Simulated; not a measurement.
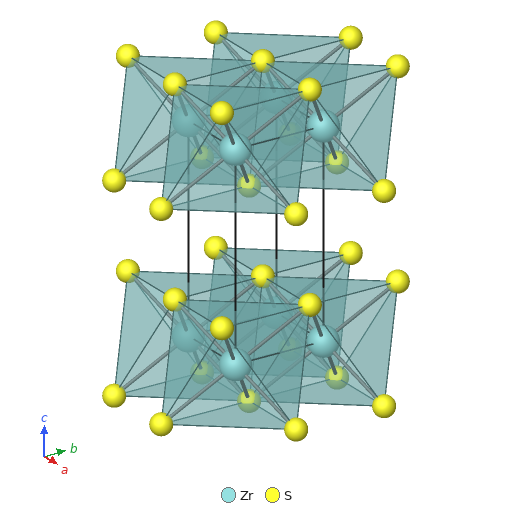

System: ZrS₂, space group P-3m1 (No. 164). The picture shows the cell.

The given structure:
```xyz
3
Lattice="3.6300 0.0000 0.0000 -1.8150 3.1437 0.0000 0.0000 0.0000 5.8500" Properties=species:S:1:pos:R:3 pbc="T T T"
Zr    0.0000    0.0000    0.0000
S     0.0000    2.0958    1.4578
S     1.8150    1.0479    4.3922
```

How it was computed, with an electronic-structure code: biaxial strain in the xy plane and strain along z of a crystal, fractional coordinates fixed, by plane-wave density functional theory with PAW datasets, free energies less that of the undisturbed cell. Level: PBEsol, no spin polarisation.

- wave cutoff: 420 eV
- k mesh: 12×12×6
- occupations: Gaussian
- smearing width: 0.05 eV
- k shift: (0, 0, 0) (mesh steps)
- start: as given

Describe the result: the map of the energy change over strain zz and strain xx = yy. The grid: strain zz −0.08, −0.04, 0, 0.04, 0.08 ; strain xx = yy −0.08, −0.04, 0, 0.04, 0.08.

At the origin the energy is lower than all eight neighbouring grid points, so a minimum lies at or close to the given structure. The energy change is least, 0 meV/atom, at strain zz of 0 and strain xx = yy of 0, and largest, 486 meV/atom, at strain zz of −0.08 and strain xx = yy of −0.08. Near the origin the softest direction lies along strain zz, turned by about 19° so that strain xx = yy takes the opposite sign; the curvature across the valley is 6.5 times that along it.

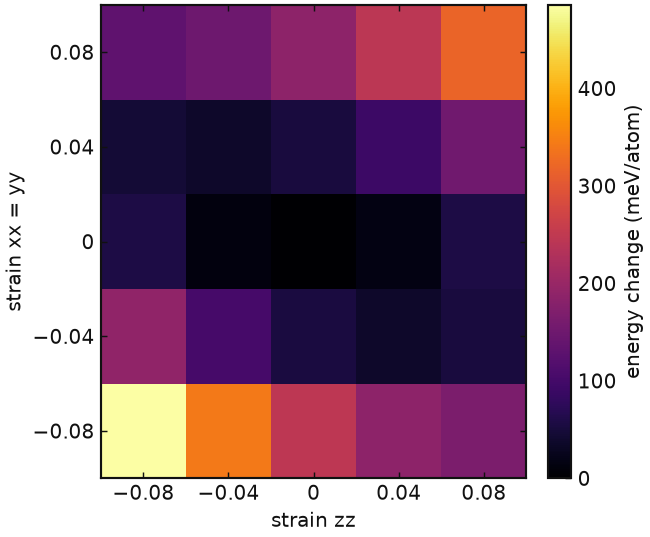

Caveats: gap closes along the scan on a mesh chosen for the insulator; reference crystal is not relaxed.

Timing: 25 of the runs behind this (PBEsol single point; inputs of 3 atoms) took 3.8 to 15 s of wall time each (median 5.4 s), on one thread of Arm Neoverse V2 or Intel Xeon at 2.5 GHz (Skylake/Cascade Lake). Launch command: `dft run input.yaml --threads 1 --pin off --max-ram 2560MiB --backend cpu --events-out ev --progress --plain --runs-dir out`. The hosts were shared, and the program was a development build.
